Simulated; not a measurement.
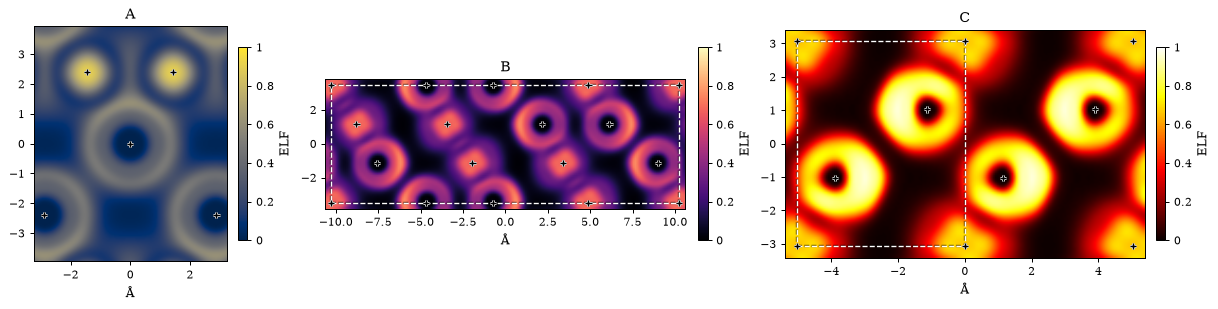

The ELF of 3 systems, each on a plane through atoms (crosses mark nuclei in the plane).

All numbers below come from Kohn-Sham DFT of a periodic cell, PBE, built-in PAW.

System 1: PtS2, the (110) plane of the conventional cell. Space group P-3m1; not relaxed (largest force 1.3 eV/Å); computed pressure about 12 GPa in this cell.

```
Pt S
1.0
     3.54320    0.00000    0.00000
    -1.77160    3.06850    0.00000
     0.00000    0.00000    5.03880
Pt S
1 2
Cartesian
  0.0000 0.0000 0.0000
  1.7716 1.0228 3.8950
  0.0000 2.0457 1.1438
```

System 2: MnSb, the (110) plane of the conventional cell. Space group P6₃/mmc; computed pressure about −3 GPa in this cell; spin-polarised.

```yaml
crystal:
  lattice:
    - [4.15000, 0.00000, 0.00000]
    - [-2.07500, 3.59401, 0.00000]
    - [0.00000, 0.00000, 5.78000]
  atoms:
    - { symbol: Sb, position: [0.66667, 0.33333, 0.75000] }
    - { symbol: Sb, position: [0.33333, 0.66667, 0.25000] }
    - { symbol: Mn, position: [0.00000, 0.00000, 0.50000] }
    - { symbol: Mn, position: [0.00000, 0.00000, 0.00000] }
```

System 3: TePt, the (110) plane of the conventional cell. Space group R-3m.

> Which map belongs to which system?

Panel A is system 2, MnSb: the plane holds Sb and Mn. Mn–Sb (2.80 Å): the ELF reaches about 0.55 near the midpoint. Panel B is system 3, TePt: the plane holds Pt and Te. Te–Pt (2.63 Å): the ELF is about 0.50 at the midpoint. Panel C is system 1, PtS2: the plane holds Pt and S. Pt–S (2.34 Å): the ELF peaks at about 0.90 in the valence shell of S, 0.8 Å from its nucleus, and is about 0.45 at the midpoint.

Wall times: PBE band structure (3 atoms), 4 s on 2 threads of Arm Neoverse V1; PBE single point (4 atoms), 8.9 s on 2 threads of Arm Neoverse V2; PBE cell relaxation (4 atoms), 25 s on 2 threads of Intel Xeon Platinum 8488C (Sapphire Rapids). Launch command: `dft run input.yaml --threads 2 --pin off --max-ram 5632MiB --backend cpu --events-out ev --progress --plain --runs-dir out`. The times give a sense of scale, and aren't a controlled comparison. The hosts were shared with other jobs. The program was a development build.
